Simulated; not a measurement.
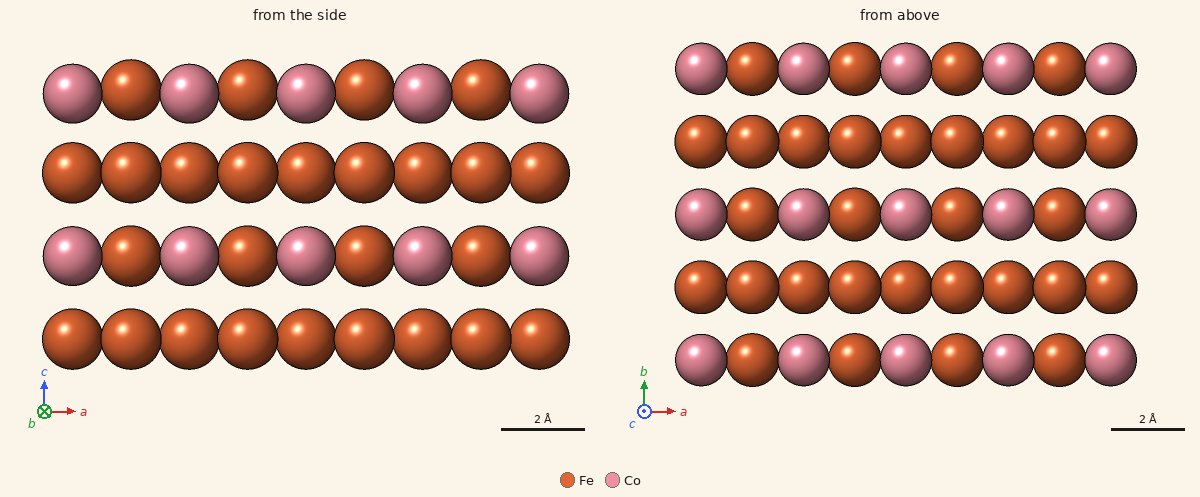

A spheres-only picture of a periodic slab, seen from the side and from above. The surface normal points up in side views; the vacuum is left out. 4×2 cells are drawn in the plane, with atoms at the edges repeated.

The cell holds 6 Fe, 2 Co. The slab was cut from bulk Fe3Co (P4/mmm).

### How is each face terminated?

The top face ends in Co and Fe, the bottom face in Fe. The faces differ, so the slab can carry a dipole.

### Estimate the thickness.

About 6 Å from the lowest to the highest atom.

### What is the order of the atomic planes, starting from the top?

Four planes: FeCo / Fe / FeCo / Fe.

### What is the orientation of the surface?

(1 0 0).

The calculation: unnamed code, DFT PBE, scalar-relativistic, plane waves, PAW, with a 420 eV plane-wave basis, the zone sampled with 10×7×1 points, Gaussian smearing of 0.1 eV, collinear spins.

### What is the work function on either side?

4.76 eV at the top and 4.83 eV at the bottom.

It derives from a structure based on an entry of the Materials Project, from which, or from its relaxed cell, a slab was cut. The atoms were relaxed in a fixed cell with DFT PBE, scalar-relativistic, plane waves, PAW, but for four held in place.

Time and hardware: a run of the PBE relaxation behind this (8 atoms in its input) took 5.2 min (wall time) on 2 threads of Intel Xeon at 2.7 GHz, with a peak memory of 1.2 GiB. Launch command: `dft run input.yaml --threads 2 --pin off --max-ram 5120MiB --backend cpu --events-out ev --progress --plain --runs-dir out`. The host was shared, so the time is rough. The program was a development build.
